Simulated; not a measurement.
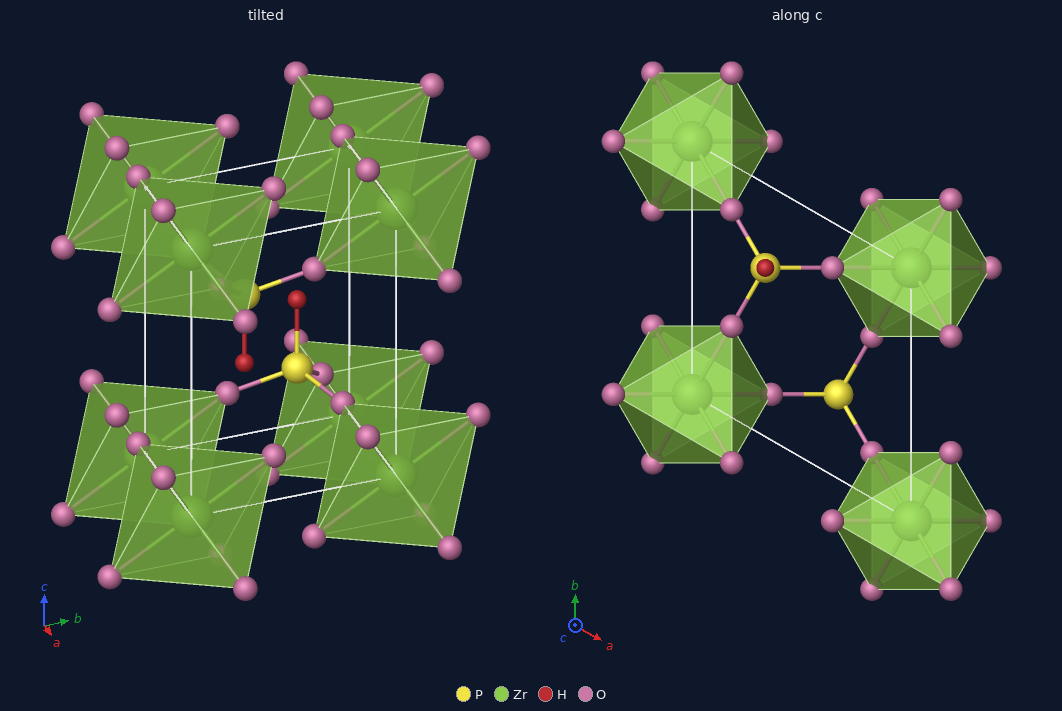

View slightly off an axis and along the c axis, drawn as a polyhedral model. The edges of the conventional unit cell are marked. Some neighbours outside the box are added. Cell: a = 5.43 Å, b = 5.43 Å, c = 5.59 Å, α = 90.00°, β = 90.00°, γ = 120.00°.

The picture shows a structure as deposited in the Crystallography Open Database, scaled to 100.7 % of the listed volume; the geometry isn't optimised. It went into a calculation with the program.

Q: In words:

A: Composition: ZrP₂H₂O₆. The atoms follow space group P-3m1 (No. 164); the Bravais lattice is primitive hexagonal. Atoms per cell: 11 (1 Zr, 2 P, 2 H, 6 O). The polyhedra are ZrO6 octahedra; they share no atoms with one another. Each P has three O and one H in a tetrahedral arrangement (about 1.5 Å to O, 1.4 Å to H). Each Zr has six O in an octahedral arrangement at about 2.1 Å. The coordination shell of H holds one P at about 1.4 Å. Each O atom is coordinated by one P and one Zr (about 1.5 Å to P, 2.1 Å to Zr). The bonds build ZrP2H2O6 layers parallel to (001).

Calculation details: unnamed code, DFT, PAW plane waves, PBE; plane waves up to 420 eV, 6×6×5 k-mesh, Fermi-Dirac smearing of 0.1 eV, no spin polarisation.

Q: What is the electronic character?

A: An insulator at this level, with a gap of 4.38 eV on the k-mesh.

Q: What net charge does each kind of atom have (Bader)?

A: Zr +2.75 e; P +3.54 e; H -0.48 e; O -1.48 e.

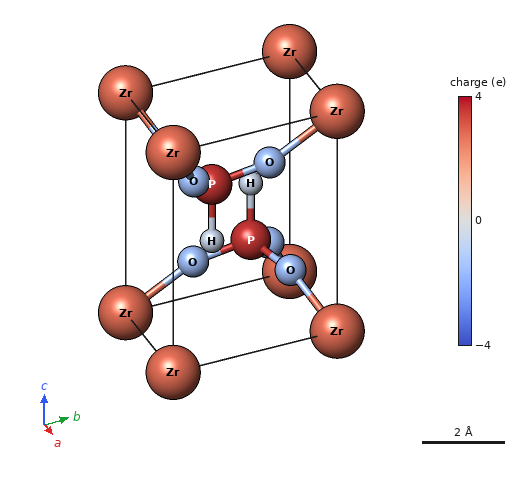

The atoms coloured by those charges. The run's cell of 11 atoms is drawn.

Q: Can this geometry be taken as optimised?

A: No. The largest force is 0.88 eV/Å, on O. The pressure is 4.4 GPa. The stress isn't hydrostatic: its largest component is 6.6 GPa in size.

Cost: the run behind this (11 atoms in its input) took 1.7 min of wall time on one thread (processor not recorded). The program was a development build.
